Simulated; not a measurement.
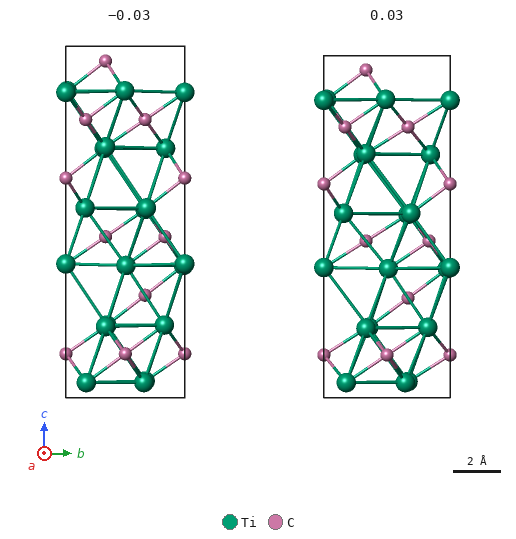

A crystal of Ti2C (set up in Fd-3m), under biaxial strain in the a–b plane (c and atoms relaxed), with energies (extrapolated to zero smearing) counted from the relaxed crystal, which is the row at zero. The picture shows the first and the last member. The picture is a ball-and-stick view of the conventional cell (3 times the calculation's cell), seen along the a axis. Lengths and directions refer to the drawn axes.

Computed with an electronic-structure code: DFT PBEsol, scalar-relativistic, plane waves, PAW. Settings: plane-wave cutoff 420 eV; k-point mesh 8 × 8 × 8; occupations gaussian; smearing width 0.1 eV; no spin polarisation; force threshold 0.008 eV/Å.

```
strain  energy (meV/atom)  a (Å)   c (Å)
 −0.03              27.59  5.864  15.013
−0.015               6.61  5.954  14.907
   0.0               0.00  6.045  14.808
 0.015                  ?      ?       ?
  0.03              23.85  6.227  14.614
```

Question: Fill in the missing row.

Answer: A parabola through three neighbouring rows (−0.015, 0.0, 0.03) gives, with Lagrange weights, (−0.3333)(6.61) + (1.0000)(0.00) + (0.3333)(23.85) = 5.75 meV/atom. The calculation gives 6.24 meV/atom (a = 6.136 Å, c = 14.710 Å). The estimate is 0.49 meV/atom too low. From the first member to the last: Ti–Ti 3.025 → 3.315 Å, Ti–Ti 2.933 → 3.116 Å, C–Ti 2.054 → 2.126 Å.

The whole series:

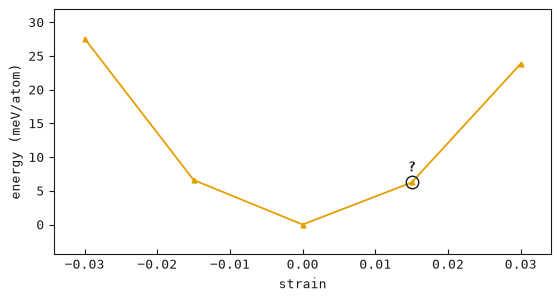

Each member starts from this one structure; whether another phase lies lower wasn't checked.

Wall time of the runs with 12 atoms in the input, where recorded: PBEsol single point, 5.2 s; PBEsol cell relaxation (4 runs), 69 to 84 s each. They ran on 2 threads of Intel Xeon 6975P-C (Granite Rapids). Launch command: `dft run input.yaml --threads 2 --pin off --max-ram 5120MiB --backend cpu --events-out ev --progress --plain --runs-dir out`. Each time covers all that its run computed. The hosts were shared, and the program was a development build.
